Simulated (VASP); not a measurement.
Born-charge calculation, with input and output: YScO3 (part 2 of 3)

YScO3 (P6₃/mmc, 10 atoms in the cell); Kohn-Sham DFT of a periodic cell, LDA, VASP PAW LDA potentials, recommended, no spin polarisation (VASP 6.6.1); cutoff 600 eV, 6×6×2 k-mesh, Gaussian smearing of 0.02 eV. The structure derives from a Materials Project entry.

Geometry of the input (Å; fractional positions):
```
3.5237  0.0000  0.0000
-1.7618  3.0516  -0.0000
0.0000  0.0000  12.0616
Y  0.0000  0.0000  0.5000
Y  0.0000  0.0000  0.0000
Sc 0.6667  0.3333  0.7500
Sc 0.3333  0.6667  0.2500
O  0.6667  0.3333  0.5817
O  0.6667  0.3333  0.9183
O  0.0000  0.0000  0.7500
O  0.0000  0.0000  0.2500
O  0.3333  0.6667  0.4183
O  0.3333  0.6667  0.0817
```

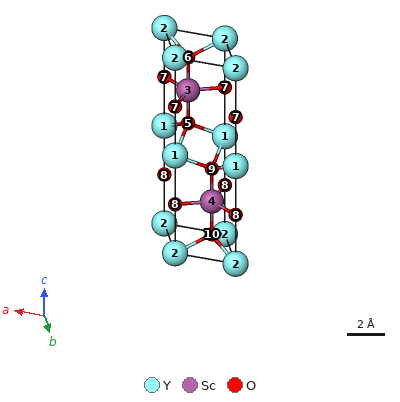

**Figure 1.** The structure as given in the input (ball-and-stick view of the cell of the calculation, seen at an oblique angle; atoms are numbered from 1 in the order of the input). An atom can appear more than once, as a periodic image.

## Parts of OUTCAR, continued
```
 k-point     3 :      -0.1667    0.1667    0.0000
  band No.  band energies     occupation
      1     -44.3018      2.00000
      2     -44.3017      2.00000
      3     -37.0446      2.00000
      4     -37.0444      2.00000
      5     -23.4232      2.00000
      6     -23.4228      2.00000
      7     -23.4059      2.00000
      8     -23.3999      2.00000
      9     -23.3347      2.00000
     10     -23.3347      2.00000
     11     -17.7310      2.00000
     12     -17.6565      2.00000
     13     -17.4239      2.00000
     14     -17.3962      2.00000
     15     -17.0294      2.00000
     16     -17.0290      2.00000
     17     -14.0383      2.00000
     18     -13.9246      2.00000
     19     -13.3198      2.00000
     20     -13.0538      2.00000
     21     -12.7157      2.00000
     22     -12.3545      2.00000
     23      -1.2009      2.00000
     24      -0.9949      2.00000
     25      -0.9470      2.00000
     26      -0.9065      2.00000
     27      -0.7526      2.00000
     28      -0.7136      2.00000
     29      -0.6402      2.00000
     30      -0.6221      2.00000
     31      -0.4429      2.00000
     32      -0.1686      2.00000
     33       0.0929      2.00000
     34       0.6374      2.00000
     35       0.7575      2.00000
     36       1.1753      2.00000
     37       1.2586      2.00000
     38       1.5892      2.00000
     39       1.8051      2.00000
     40       2.0189      2.00000
     41       6.9825      0.00000
     42       7.2422      0.00000
     43       7.2757      0.00000
     44       7.4615      0.00000
     45       7.7571      0.00000
     46       7.8513      0.00000
     47       8.0901      0.00000
     48       8.4495      0.00000

 k-point     4 :       0.3333    0.0000    0.0000
  band No.  band energies     occupation
      1     -44.2885      2.00000
      2     -44.2885      2.00000
      3     -37.0032      2.00000
      4     -37.0031      2.00000
      5     -23.6226      2.00000
      6     -23.6216      2.00000
      7     -23.3895      2.00000
      8     -23.3852      2.00000
      9     -23.3671      2.00000
     10     -23.3670      2.00000
     11     -18.1201      2.00000
     12     -18.0635      2.00000
     13     -17.4562      2.00000
     14     -17.4251      2.00000
     15     -17.1202      2.00000
     16     -17.1196      2.00000
     17     -13.6731      2.00000
     18     -13.5995      2.00000
     19     -13.3299      2.00000
     20     -12.9981      2.00000
     21     -12.4656      2.00000
     22     -12.1156      2.00000
     23      -1.3850      2.00000
     24      -1.2348      2.00000
     25      -1.0219      2.00000
     26      -0.8992      2.00000
     27      -0.6864      2.00000
     28      -0.3418      2.00000
     29      -0.3093      2.00000
     30      -0.1086      2.00000
     31      -0.0958      2.00000
     32      -0.0843      2.00000
     33       0.4299      2.00000
     34       0.5141      2.00000
     35       1.0233      2.00000
     36       1.1938      2.00000
     37       1.2174      2.00000
     38       1.4168      2.00000
     39       1.6042      2.00000
     40       2.0291      2.00000
     41       7.0392      0.00000
     42       7.1669      0.00000
     43       7.3094      0.00000
     44       7.5900      0.00000
     45       7.6217      0.00000
     46       7.6640      0.00000
     47       7.7737      0.00000
     48       7.9606      0.00000

 k-point     5 :      -0.3333    0.3333    0.0000
  band No.  band energies     occupation
      1     -44.2885      2.00000
      2     -44.2885      2.00000
      3     -37.0032      2.00000
      4     -37.0031      2.00000
      5     -23.6226      2.00000
      6     -23.6216      2.00000
      7     -23.3895      2.00000
      8     -23.3852      2.00000
      9     -23.3671      2.00000
     10     -23.3670      2.00000
     11     -18.1201      2.00000
     12     -18.0636      2.00000
     13     -17.4562      2.00000
     14     -17.4251      2.00000
     15     -17.1202      2.00000
     16     -17.1196      2.00000
     17     -13.6730      2.00000
     18     -13.5995      2.00000
     19     -13.3299      2.00000
     20     -12.9981      2.00000
     21     -12.4656      2.00000
     22     -12.1156      2.00000
     23      -1.3850      2.00000
     24      -1.2348      2.00000
     25      -1.0219      2.00000
     26      -0.8992      2.00000
     27      -0.6863      2.00000
     28      -0.3418      2.00000
     29      -0.3092      2.00000
     30      -0.1086      2.00000
     31      -0.0958      2.00000
     32      -0.0842      2.00000
     33       0.4299      2.00000
     34       0.5141      2.00000
     35       1.0233      2.00000
     36       1.1938      2.00000
     37       1.2174      2.00000
     38       1.4168      2.00000
     39       1.6042      2.00000
     40       2.0292      2.00000
     41       7.0391      0.00000
     42       7.1667      0.00000
     43       7.3094      0.00000
     44       7.5900      0.00000
     45       7.6217      0.00000
     46       7.6641      0.00000
     47       7.7738      0.00000
     48       7.9606      0.00000

 [... the levels of 18 k-points are left out ...]

 k-point    24 :      -0.1667    0.5000    0.5000
  band No.  band energies     occupation
      1     -44.2819      2.00000
      2     -44.2819      2.00000
      3     -36.9823      2.00000
      4     -36.9823      2.00000
      5     -23.6846      2.00000
      6     -23.6846      2.00000
      7     -23.4183      2.00000
      8     -23.4183      2.00000
      9     -23.3796      2.00000
     10     -23.3796      2.00000
     11     -18.1919      2.00000
     12     -18.1919      2.00000
     13     -17.4505      2.00000
     14     -17.4505      2.00000
     15     -17.2953      2.00000
     16     -17.2953      2.00000
     17     -13.4570      2.00000
     18     -13.4570      2.00000
     19     -13.1026      2.00000
     20     -13.1026      2.00000
     21     -12.2002      2.00000
     22     -12.2002      2.00000
     23      -1.2804      2.00000
     24      -1.2804      2.00000
     25      -0.8641      2.00000
     26      -0.8641      2.00000
     27      -0.2867      2.00000
     28      -0.2867      2.00000
     29      -0.2356      2.00000
     30      -0.2356      2.00000
     31       0.1597      2.00000
     32       0.1597      2.00000
     33       0.3709      2.00000
     34       0.3709      2.00000
     35       1.0124      2.00000
     36       1.0124      2.00000
     37       1.4712      2.00000
     38       1.4712      2.00000
     39       1.7766      2.00000
     40       1.7766      2.00000
     41       6.0245      0.00000
     42       6.0245      0.00000
     43       7.0518      0.00000
     44       7.0518      0.00000
     45       8.0376      0.00000
     46       8.0376      0.00000
     47       8.1856      0.00000
     48       8.1856      0.00000

 [... further k-points ...]

  FORCE on cell =-STRESS in cart. coord.  units (eV):
  Direction    XX          YY          ZZ          XY          YZ          ZX
  --------------------------------------------------------------------------------------
  -------------------------------------------------------------------------------------
  Total        0.0150664      0.0143360      0.0042600     -0.0006325      0.0000000      0.0000000
  in kB        0.1861206      0.1770978      0.0526251     -0.0078140      0.0000000      0.0000000
  external PRESSURE =       0.1386145 kB  Pullay stress =       0.0000000 kB

 VOLUME and BASIS-vectors are now :
 -----------------------------------------------------------------------------
  energy-cutoff  :      600.00
  volume of cell :      129.70
      direct lattice vectors                 reciprocal lattice vectors
     3.523660000  0.000000000  0.000000000     0.283795826  0.163849547  0.000000000
    -1.761830000  3.051580000  0.000000000     0.000000000  0.327699094  0.000000000
     0.000000000  0.000000000 12.061630000     0.000000000  0.000000000  0.082907534

 POSITION                                       TOTAL-FORCE (eV/Angst)
 -----------------------------------------------------------------------------------
      0.00000      0.00000      6.03081         0.000000      0.000000      0.000000
      0.00000      0.00000      0.00000         0.000000      0.000000      0.000000
      1.76185      1.01718      9.04622        -0.000190      0.000110      0.000000
     -0.00002      2.03440      3.01541         0.000190     -0.000110     -0.000000
      1.76185      1.01718      7.01613        -0.000176      0.000102      0.002157
      1.76185      1.01718     11.07632        -0.000176      0.000102     -0.002157
      0.00000      0.00000      9.04622         0.000218     -0.000126     -0.000000
      0.00000      0.00000      3.01541        -0.000218      0.000126      0.000000
     -0.00002      2.03440      5.04550         0.000176     -0.000102     -0.002157
     -0.00002      2.03440      0.98531         0.000176     -0.000102      0.002157
 -----------------------------------------------------------------------------------
    total drift:                                0.000000      0.000000      0.000000

  FREE ENERGIE OF THE ION-ELECTRON SYSTEM (eV)
  ---------------------------------------------------
  free  energy   TOTEN  =       -98.2723944682 eV

  energy  without entropy=      -98.2723944682  energy(sigma->0) =      -98.27239447

 HEAD OF MICROSCOPIC STATIC DIELECTRIC TENSOR (INDEPENDENT PARTICLE, excluding Hartree and local field effects)
 ------------------------------------------------------
           4.543971    -0.000034     0.000000
          -0.000034     4.543934     0.000000
          -0.000000     0.000000     4.579566
 ------------------------------------------------------

 Free energy of the ion-electron system (eV)
  ---------------------------------------------------
  ---------------------------------------------------
  free energy    TOTEN  =        -1.24303164 eV

  energy without entropy =       -1.24303164

------------------------ aborting loop because EDIFF is reached ----------------------------------------

--------------------------------------- Ionic step        2  -------------------------------------------

------------------------ aborting loop because EDIFF is reached ----------------------------------------

--------------------------------------- Ionic step        3  -------------------------------------------

------------------------ aborting loop because EDIFF is reached ----------------------------------------

 PIEZOELECTRIC TENSOR FIELD DIRECTION 3  (e Angst)
 -----------------------------------------------------------------------------
    -0.00059 -0.00025  0.00000           ( -0.00001  0.00000  0.00000)
    -0.00025 -0.00088  0.00000           (  0.00000 -0.00001  0.00000)
     0.00000  0.00000  0.00067           (  0.00000  0.00000  0.00000)

 PIEZOELECTRIC TENSOR FIELD DIRECTION 3  (C/m^2)
 -----------------------------------------------------------------------------
    -0.00007 -0.00003  0.00000
    -0.00003 -0.00011  0.00000
     0.00000  0.00000  0.00008

[... ionic steps 4 to 21 ...]

--------------------------------------- Ionic step       22  -------------------------------------------

------------------------ aborting loop because EDIFF is reached ----------------------------------------

[... ionic steps 23 to 23 ...]

--------------------------------------- Ionic step       24  -------------------------------------------

 Free energy of the ion-electron system (eV)
  ---------------------------------------------------
  ---------------------------------------------------
  free energy    TOTEN  =        -0.38027247 eV

  energy without entropy =       -0.38027247

------------------------ aborting loop because EDIFF is reached ----------------------------------------

 INTERNAL STRAIN TENSOR  FOR ION    7  DIRECTION 3   (eV/Angst):
 -----------------------------------------------------------------------------
    -0.00111  0.00297  0.00975
     0.00297  0.00232 -0.00563
     0.00978 -0.00565 -0.00035

 MACROSCOPIC STATIC DIELECTRIC TENSOR (including local field effects in DFT)
 ------------------------------------------------------
           4.298768     0.000022     0.000000
           0.000022     4.298796    -0.000000
           0.000000     0.000000     4.393735
 ------------------------------------------------------

 PIEZOELECTRIC TENSOR (including local field effects)  for field in x, y, z        (e  Angst)
          XX          YY          ZZ          XY          YZ          ZX
  --------------------------------------------------------------------------------
  x     0.00000     0.00000     0.00000     0.00000     0.00000     0.00000
  y     0.00000     0.00000     0.00000     0.00000     0.00000     0.00000
  z     0.00000     0.00000     0.00000     0.00000     0.00000     0.00000

 PIEZOELECTRIC TENSOR (including local field effects)  for field in x, y, z        (C/m^2)
          XX          YY          ZZ          XY          YZ          ZX
  --------------------------------------------------------------------------------
  x     0.00000     0.00000     0.00000     0.00000     0.00000     0.00000
  y     0.00000     0.00000     0.00000     0.00000     0.00000     0.00000
  z     0.00000     0.00000     0.00000     0.00000     0.00000     0.00000

 BORN EFFECTIVE CHARGES (including local field effects) (in |e|, cummulative output)
 ---------------------------------------------------------------------------------
 ion    1
    1     4.10320    -0.00028     0.00004
    2    -0.00028     4.10288    -0.00002
    3    -0.00066     0.00038     3.55090
 ion    2
    1     4.10320    -0.00028    -0.00004
    2    -0.00028     4.10288     0.00002
    3     0.00066    -0.00038     3.55090
 ion    3
    1     3.33750    -0.00020     0.00000
    2    -0.00020     3.33727     0.00000
    3     0.00000     0.00000     4.35747
 ion    4
    1     3.33750    -0.00020     0.00000
    2    -0.00020     3.33727     0.00000
    3     0.00000     0.00000     4.35747
 ion    5
    1    -2.37502     0.00024    -0.00003
    2     0.00024    -2.37474     0.00002
    3     0.00038    -0.00022    -3.11306
 ion    6
    1    -2.37502     0.00024     0.00003
    2     0.00024    -2.37474    -0.00002
    3    -0.00038     0.00022    -3.11306
 ion    7
    1    -2.69066    -0.00000     0.00000
    2    -0.00000    -2.69067     0.00000
    3     0.00000     0.00000    -1.68224
 ion    8
    1    -2.69066    -0.00000     0.00000
    2    -0.00000    -2.69067     0.00000
    3     0.00000     0.00000    -1.68224
 ion    9
    1    -2.37502     0.00024    -0.00003
    2     0.00024    -2.37474     0.00002
    3     0.00038    -0.00022    -3.11306
 ion   10
    1    -2.37502     0.00024     0.00003
    2     0.00024    -2.37474    -0.00002
    3    -0.00038     0.00022    -3.11306

 INTERNAL STRAIN TENSOR FOR ION    9 for displacements in x,y,z  (eV/Angst):
          X           Y           Z          XY          YZ          ZX
  --------------------------------------------------------------------------------
  x    -0.00695     0.00686    -0.00087     4.73946     0.01216     5.84295
  y     5.02690    -5.02685     0.00050    -0.51855     5.48486    -0.00233
  z     6.35080     6.37493   -15.87533     0.02089    -0.00450    -0.05315
```

Time and hardware: the VASP run behind this (10 atoms in its input) took 1.7 h on one MPI rank of Intel Xeon 6975P-C (Granite Rapids). Command: `mpirun -np 1 vasp_std > vasp.out`. The host was shared with other jobs.
